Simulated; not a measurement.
System: Be.

Method: structures of one element relaxed from several starts, energies per atom over the lowest found; plane waves with PAW datasets, scalar-relativistic, 0 K, zero pressure, differences under 4 meV/atom not resolved, mostly without spin and no moment found where it was tried; k meshes differ from cell to cell, which blurs steps of a few meV. Level: PBE.

| setting | value |
| --- | --- |
| wave cutoff | 420 eV |

The lowest cell of each common structure type is shown, the nine lowest types at most, among those that were run; symmetric cells are held by their symmetry and may be saddle points.

Predict the energies of relaxed structures above the lowest found. The cases: A15; bcc; beta-tin; dhcp; fcc; 9R (Sm type); simple cubic; omega; hcp.

The lowest is hcp; among the types shown, next comes 9R (Sm type), from 21.8 meV/atom up. In rising order: hcp (0.0); 9R (Sm type) (21.8); dhcp (32.2); fcc (80.5); bcc (100.1); A15 (105.2); omega (190.1); beta-tin (724.6); simple cubic (1004.7), in meV/atom.

| structure | energy above the lowest (meV/atom) | volume per atom (Å³) |
| --- | --- | --- |
| A15 | 105.2 | 8.05 |
| bcc | 100.1 | 7.81 |
| beta-tin | 724.6 | 9.39 |
| dhcp | 32.2 | 7.90 |
| fcc | 80.5 | 7.87 |
| 9R (Sm type) | 21.8 | 7.90 |
| simple cubic | 1004.7 | 10.27 |
| omega | 190.1 | 8.07 |
| hcp | 0.0 | 7.91 |

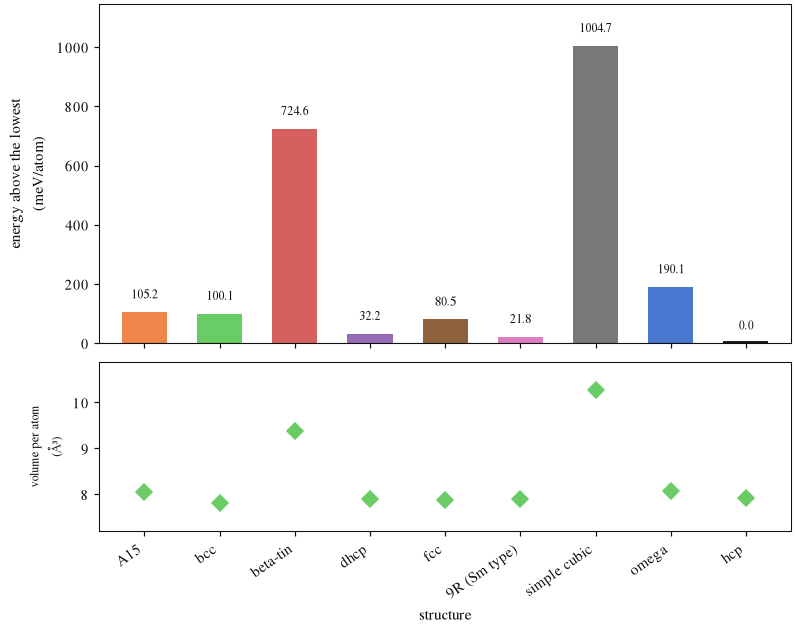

Limits of the calculation: not every compared structure is listed; the lowest cell of this level need not be the phase observed; 15 cells of other types, from 51 meV/atom up, lie in this range and aren't shown.

Run times: 24 timed runs behind this (PBE cell relaxation) took 4.1 s to 7.6 min of wall time each (median 20 s), on 1 to 2 threads of Arm Neoverse V2 (where recorded). Some hosts were shared, so the times are rough. The program was a development build.
